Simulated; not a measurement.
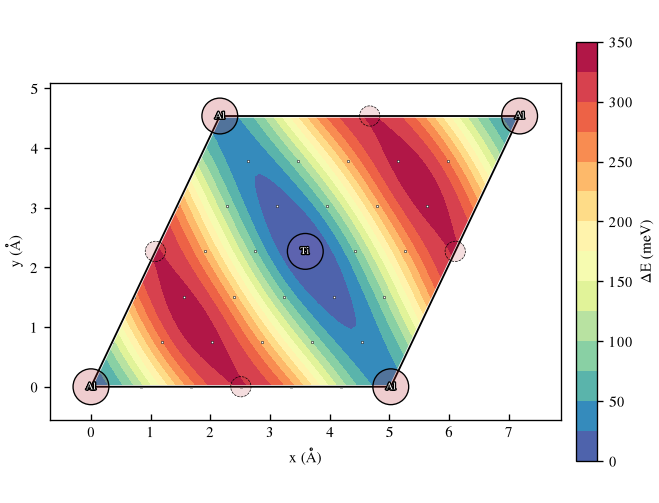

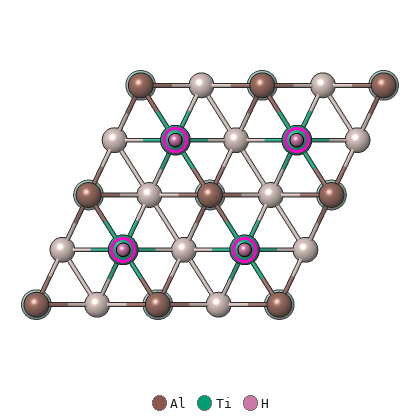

Energy landscape of H on a TiAl₃(110) slab cut from the I4/mmm phase, its upper half relaxed before the scan (8 atoms of substrate and one adsorbate in a 1 × 1 cell). H is moved over the surface cell at a fixed height above a rigid substrate; the origin of the map has the adsorbate above Al8; the height is held at 3.00 Å. Places are given modulo a cell vector. The map is drawn in real space over the plane of the surface. The scan uses a 6 × 6 grid; 13 points were computed and 23 follow by symmetry. Energies: meV, counted from the lowest grid point. The runs have no spin polarisation, so an open-shell adsorbate far from the surface lies too high. With one adsorbate in each 1 × 1 cell, its nearest image is 5.0 Å away, so neighbouring adsorbates interact. At a fixed height the lowest place need not be the adsorption site. Theory: DFT PBE+D3(BJ), scalar-relativistic, plane waves, PAW. Settings: cutoff 420 eV, k-mesh 6×6×1, gaussian smearing 0.1 eV, no spin polarisation.

The picture shows filled contours, dots at the grid points, labelled circles for the atoms of the top layer and small ones for the second layer, the outline of one cell of the plane. Between grid points the surface is interpolated. The second picture is the structure at the lowest point; rings mark the moved atoms.

Question: Describe this landscape.

Answer: The lowest grid point is at the top site over a surface Ti atom, (3/6, 3/6) of the cell vectors. It is the only kind of minimum in the scanned range. The highest grid point, (1/6, 2/6) of the cell vectors [nearest 1 Ti at 3.75 Å and 1 Al at 3.70 Å], lies 333 meV above the lowest. On the interpolated surface the easiest way out of the lowest well to its copy in the next cell or period passes a barrier of about 38 meV. At the lowest point the adsorbate has 1 Ti at 3.06 Å as nearest neighbours, at the highest 1 Ti at 3.75 Å and 1 Al at 3.70 Å.

Grid values (meV):

| second ↓, first → | 0/6 | 1/6 | 2/6 | 3/6 | 4/6 | 5/6 |
| --- | --- | --- | --- | --- | --- | --- |
| 5/6 | 115 | 29 | 96 | 240 | 333 | 274 |
| 4/6 | 260 | 96 | 12 | 78 | 235 | 333 |
| 3/6 | 326 | 240 | 78 | 0 | 78 | 240 |
| 2/6 | 260 | 333 | 235 | 78 | 12 | 96 |
| 1/6 | 115 | 274 | 333 | 240 | 96 | 29 |
| 0/6 | 38 | 115 | 260 | 326 | 260 | 115 |

Time for the 13 points that were run: 6.8 min on 1 thread of Arm Neoverse V2, with other jobs on the host.

PAW datasets: the set soft_1.
